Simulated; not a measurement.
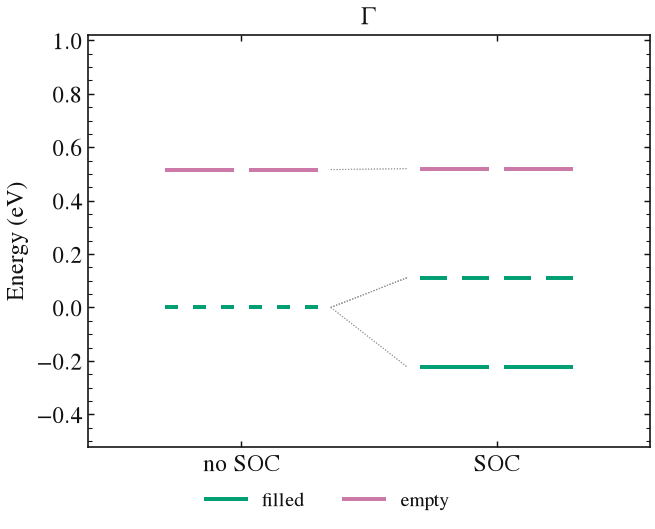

Levels at Γ, each bar one state with spin counted. Zero is the valence top without spin-orbit coupling, and the two sets are aligned on the mean of the six top valence states at Γ.

System: zincblende GaAs, space group F-43m (No. 216), 2 atoms in the primitive cell; cubic a = 5.654 Å. Run without spin-orbit coupling: PBE, built-in PAW set, 11×11×11 k mesh, 420 eV cutoff, Fermi-Dirac smearing of 0.05 eV. Run with it: PBE, built-in PAW set, 11×11×11 k mesh, 420 eV cutoff, Fermi-Dirac smearing of 0.05 eV. Neither carries moments.

**How does spin-orbit coupling split the valence top at Γ?**

The threefold valence top at Γ (six states with spin) splits into a fourfold level on top and a twofold one 0.34 eV below it, the split-off level.

**What happens to the direct gaps?**

The vertical gap goes from 0.52 to 0.41 eV at Γ. A third of the splitting is 0.11 eV, which accounts for the change at Γ: the fourfold level rises by about that much.

LDA, GGA and most meta-GGA functionals understate gaps.

Of two timed runs behind this (inputs of 2 atoms), the shorter took 29 s of wall time and the longer 39 s, on one thread of Arm Neoverse V1. Launch command: `dft run input.yaml --threads 1 --pin off --max-ram 2048MiB --backend cpu --events-out ev --progress --plain --runs-dir out`. The hosts were shared with other jobs. The program was a development build.
